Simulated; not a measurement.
**Single-point calculation of Ti35ZnO18 (charge −1) (part 3 of 3)**

Ti35ZnO18 (defect cell, 54 atoms in the cell, total charge −1); DFT PBE, scalar-relativistic, plane waves, PAW, spin-polarised; cutoff 420 eV, 3×3×1 k-mesh, Gaussian smearing of 0.05 eV, collinear spins. The structure derives from an entry of the Crystallography Open Database.

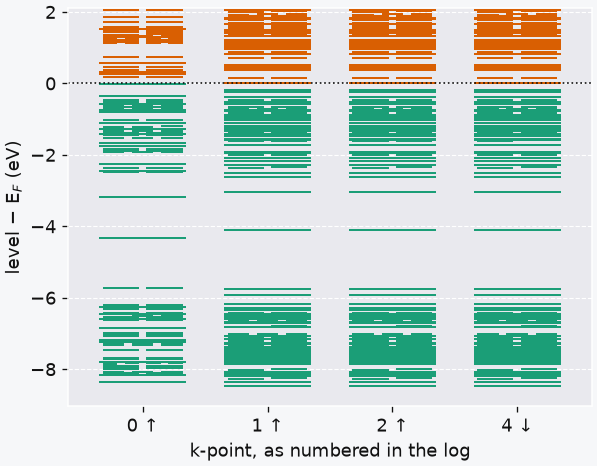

Kohn–Sham levels near the Fermi level (dotted) at the few k-points that the log prints; levels within 0.02 eV of each other stand side by side. The system is metallic on the full mesh.

**Summary**

```json
{"quantity": "outcome", "value": "converged"}
{"quantity": "electrons treated", "value": "541"}
{"quantity": "free energy", "value": "−101055.5414 eV"}
{"quantity": "Fermi energy", "value": "15.985 eV"}
{"quantity": "gap on the k-point mesh", "value": "none (metallic)"}
{"quantity": "net moment of the cell", "value": "0.00 μB"}
{"quantity": "integrated absolute moment", "value": "0.00 μB"}
{"quantity": "largest force (length of the vector)", "value": "0.086 eV/Å"}
{"quantity": "hardware", "value": "8 threads of Arm Neoverse V2, 24 GiB of memory available, shared host"}
{"quantity": "wall time", "value": "3.8 min (CPU time 30 min)"}
{"quantity": "peak memory", "value": "7.6 GiB"}
```

**Remarks**

Warnings of the run: starting moments were lost or changed. The cell is charged and computed with a neutralising background, so its energy and pressure depend on the cell and aren't those of a real crystal. The k-point mesh may be coarse for a cell of this size, so the results may not be converged.
